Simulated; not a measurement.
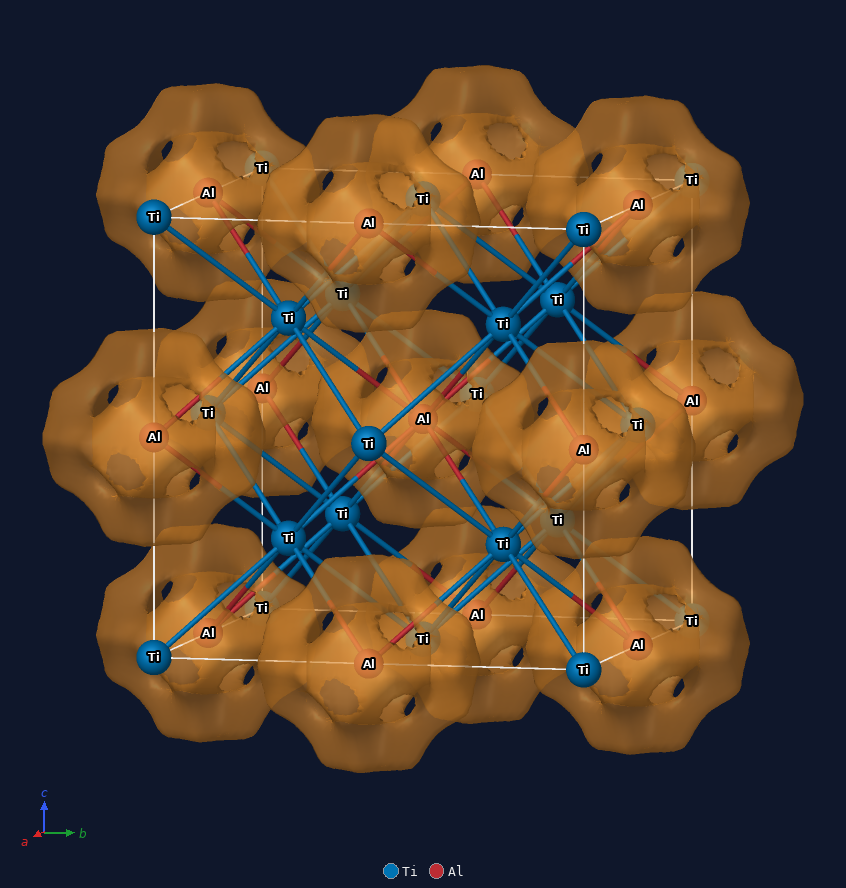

Figure. Ti3Al. Isosurface of the electron localisation function at 0.6 (orange), seen slightly off an axis. Core shells and regions of very low density are left out. Sticks mark near contacts.

Space group Fm-3m; a cell that goes back to a database of computed crystals (as listed there, or changed since), not necessarily the ambient phase; computed without spin polarisation.

Computed with DFT PBE, plane waves, PAW.

Core electrons are frozen (PAW), and the valence fields are smoothed inside the atomic spheres.

Describe the localisation domains.

Answer. The surface consists of four regions wrapped around Al (the valence shell of each), counted in one cell of 16 atoms. Any copies at cell faces, edges or corners count once. Profiles from the grid: Ti–Ti (2.80 Å): the ELF is about 0.20 at the midpoint: no shared electron pair shows on this line. Ti–Al (2.80 Å): the ELF is about 0.30 at the midpoint.

Metal or insulator at this level of theory?

Answer. It is metallic or semimetallic at this level of theory: no gap opens.

Timing: the run behind this (4 atoms in its input) took 1.6 s (wall time) on one thread (processor not recorded). The program was a development build.
